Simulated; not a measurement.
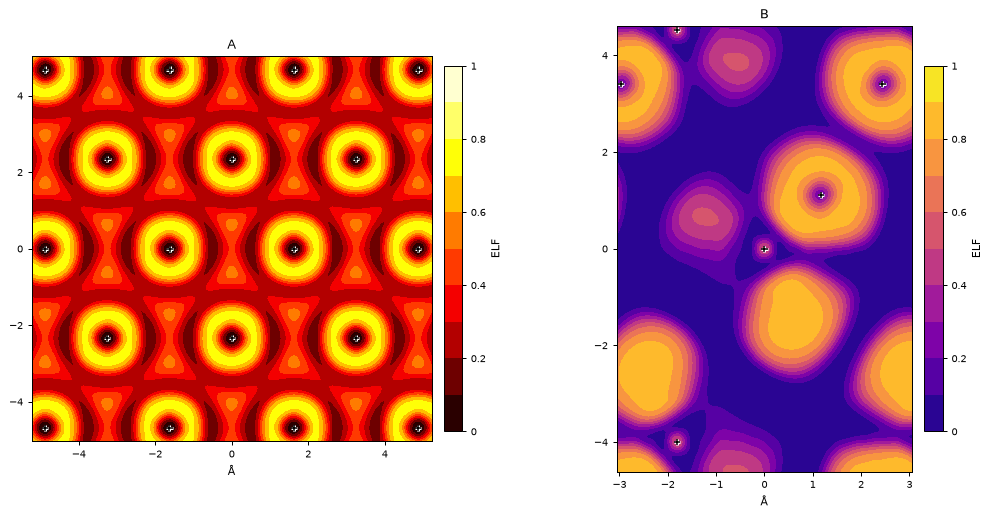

The ELF of 2 systems, each on a plane through atoms (crosses mark nuclei in the plane).

Method: DFT r2SCAN, scalar-relativistic, plane waves, PAW.

System 1: SiO2, the (110) plane of the conventional cell. Space group P3₂21.

```xyz
9
Lattice="4.9207 0.0000 0.0000 -2.4604 4.2615 0.0000 0.0000 0.0000 5.4147" Properties=species:S:1:pos:R:3 pbc="T T T"
Si    2.3071    0.0000    3.6098
Si   -1.1536    1.9980    1.8049
Si    1.3068    2.2634    0.0000
O     0.3079    1.7609    1.1671
O     0.7814    3.6477    4.7769
O    -1.0894    3.1144    2.9720
O     1.3710    1.1471    4.2475
O     2.7683    2.5006    0.6378
O     3.2418    0.6138    2.4427
```

System 2: Ta, the (101̄) plane of the conventional cell. Space group I4/mmm; computed pressure about 3 GPa in this cell; computed without spin polarisation.

### Match each panel to its system.

Panel A is system 2, Ta: the plane holds Ta. Ta–Ta (2.85 Å): the ELF is about 0.30 at the midpoint (no localised pair shows between them). Panel B is system 1, SiO2: the plane holds Si and O. Si–O (1.62 Å): the ELF peaks at about 0.85 between the atoms (a polar covalent bond).

Of two timed runs behind this (r2SCAN cell relaxation), the shorter needed 26 s of wall time and the longer 31 s, on 2 threads of Intel Xeon 6975P-C (Granite Rapids). Launch command: `dft run input.yaml --threads 2 --pin off --max-ram 5120MiB --backend cpu --events-out ev --progress --plain --runs-dir out`. The hosts were shared, and the program was a development build.
